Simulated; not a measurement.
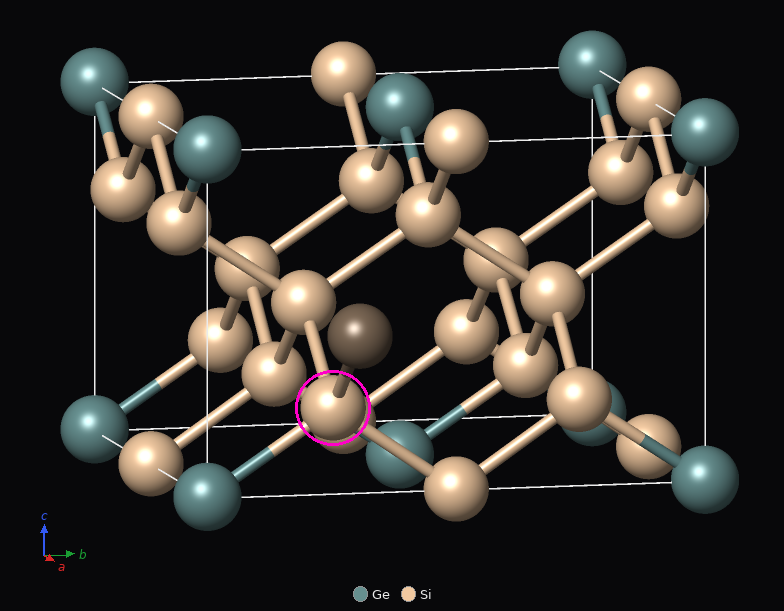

A ball-and-stick rendering, viewed slightly off an axis. The lines enclose the drawn cell (a repeat of the simulation cell); boundary atoms appear with their images. The neighbours of the ringed atom that lie outside the box are added in fainter colours.

Size of the cell: a = 7.504 Å, b = 7.968 Å, c = 5.468 Å, α = 90.00°, β = 90.00°, γ = 89.90°.

A stick is drawn for Ge–Si up to 3.00 Å, Si–Si up to 2.58 Å (cut-off distances).

The composition is Si7Ge.

**In how many dimensions do the bonds extend?**

The bonds build a three-dimensional framework.

**Name the atom inside the ring and give its neighbours.**

It is a silicon atom, bonded to three Si and one Ge in a tetrahedral arrangement (about 2.4 Å to Si, 2.4 Å to Ge).

The initial geometry was a structure listed in the Materials Project. The cell was then strained or its atoms displaced on purpose. The atoms were relaxed in a fixed cell with DFT r2SCAN, scalar-relativistic, plane waves, PAW.

The r2SCAN relaxation behind this (8 atoms in its input) took 5.2 min on 2 threads of Arm Neoverse V1, with a peak memory of 1.5 GiB. Launch command: `dft run input.yaml --threads 2 --pin off --max-ram 5120MiB --backend cpu --events-out ev --progress --plain --runs-dir out`. The host was shared with other jobs. The program was a development build.
